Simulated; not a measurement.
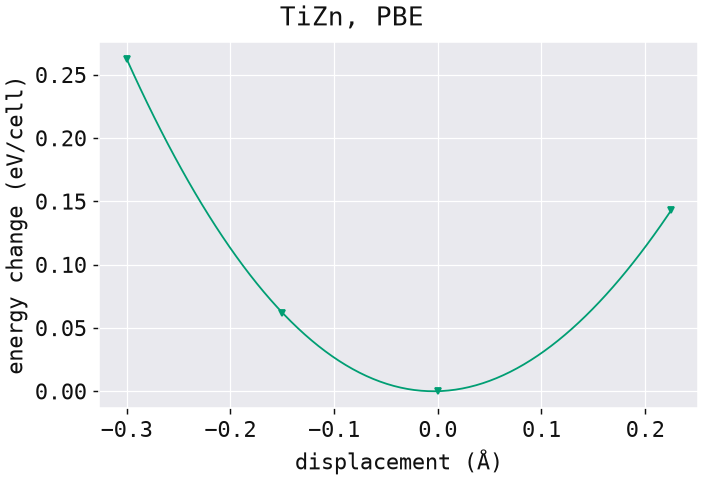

The plot gives the computed energy change against displacement for TiZn, space group Pm-3m (No. 221).

Structure:
```yaml
crystal:
  lattice:
    - [3.12375, 0.00000, 0.00000]
    - [0.00000, 3.12375, 0.00000]
    - [0.00000, 0.00000, 3.12375]
  atoms:
    - { symbol: Ti, position: [0.50000, 0.50000, 0.50000] }
    - { symbol: Zn, position: [0.00000, 0.00000, 0.00000] }
```

Method: all atoms of one element of a crystal moved along a line, all else fixed, by plane-wave density functional theory with PAW datasets, free energies less that of the undisturbed cell, pressure positive in compression; scalar-relativistic. Level: PBE, no spin polarisation.

```tsv
setting	value
wave cutoff	420 eV
k mesh	16×16×16
occupations	Gaussian
smearing width	0.15 eV
k shift	(0, 0, 0) (mesh steps)
start	as given
moved element	Ti
direction	(-0.5774, -0.5774, -0.5774) (Cartesian unit vector)
```

From this curve and the settings, what does the calculation give for the force along the direction (sum over moved atoms) and pressure at the same points?

The force along the direction (sum over moved atoms) falls from 1.88 eV/Å at displacement −0.300 Å to −1.32 eV/Å at 0.225 Å, and changes sign near 0.00 Å. The pressure goes from 6.212 GPa at displacement −0.300 Å to 4.549 GPa at 0.225 Å, not monotonically, with a low of 2.477 GPa at 0.000 Å.

| displacement (Å) | force along the direction (sum over moved atoms) (eV/Å) | pressure (GPa) |
| --- | --- | --- |
| −0.300 | 1.88 | 6.212 |
| −0.150 | 0.84 | 3.389 |
| 0.000 | 0.00 | 2.477 |
| 0.225 | −1.32 | 4.549 |

Keep in mind: reference crystal is not relaxed.

Time and hardware: 4 of the runs behind this (PBE single point; inputs of 2 atoms) needed 4.4 to 22 s of wall time each, on one thread (processor not recorded). Launch command: `dft run input.yaml --threads 1 --pin off --max-ram 1228MiB --backend cpu --events-out ev --progress --plain --runs-dir out`. The program was a development build.
